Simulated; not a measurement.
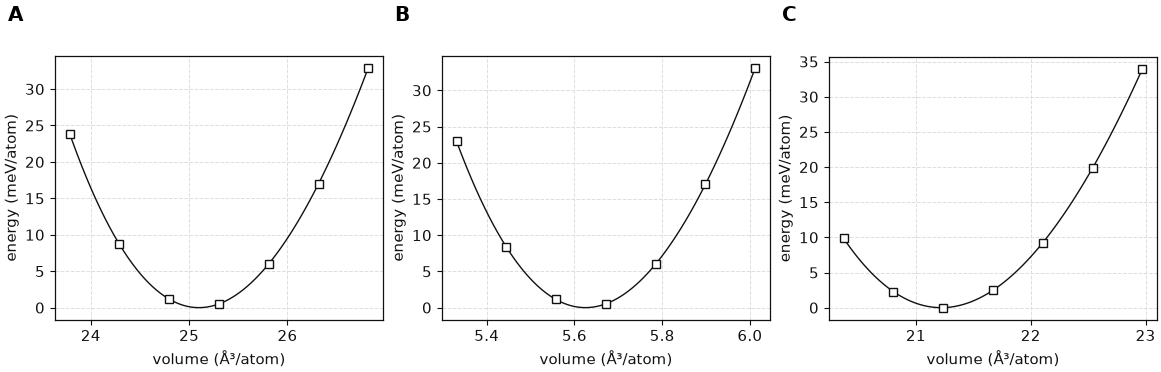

Each panel shows the energy against volume for one of these solids: C, Fd-3m (No. 227); Te₂Mo, P2_1/m (No. 11); TiSe₂, P-3m1 (No. 164).

Method: plane-wave DFT, no spin polarisation; energies at scaled volumes of the given cell, shape and fractions fixed, counted from the fit's minimum, third-order Birch-Murnaghan fit. Level: PBE with D3(BJ).

Q: Match the panels to the solids.

A: A is Te₂Mo (energy from 0.51 meV/atom to 32.92 meV/atom, V0 25.1 Å³/atom, B0 101 GPa); B is C (energy from 0.51 meV/atom to 33.07 meV/atom, V0 5.625 Å³/atom, B0 442 GPa); C is TiSe₂ (energy from 0.00 meV/atom to 33.94 meV/atom, V0 21.22 Å³/atom, B0 86.3 GPa).

For Te₂Mo, limits of the calculation: the atomic fractions, and in a volume scan the shape, are frozen while scaling, which makes layered, chain and framework solids too stiff.

For TiSe₂, limits of the calculation: the atomic fractions, and in a volume scan the shape, are frozen while scaling, which makes layered, chain and framework solids too stiff.

Run times: 3 timed runs behind this (PBE+D3(BJ) equation of state; inputs of 2 to 12 atoms) took 4.8 s to 2 min of wall time each, on 2 threads of Intel Xeon 6975P-C (Granite Rapids) or Intel Xeon Platinum 8259CL (Skylake/Cascade Lake). The hosts were shared with other jobs. The program was a development build.
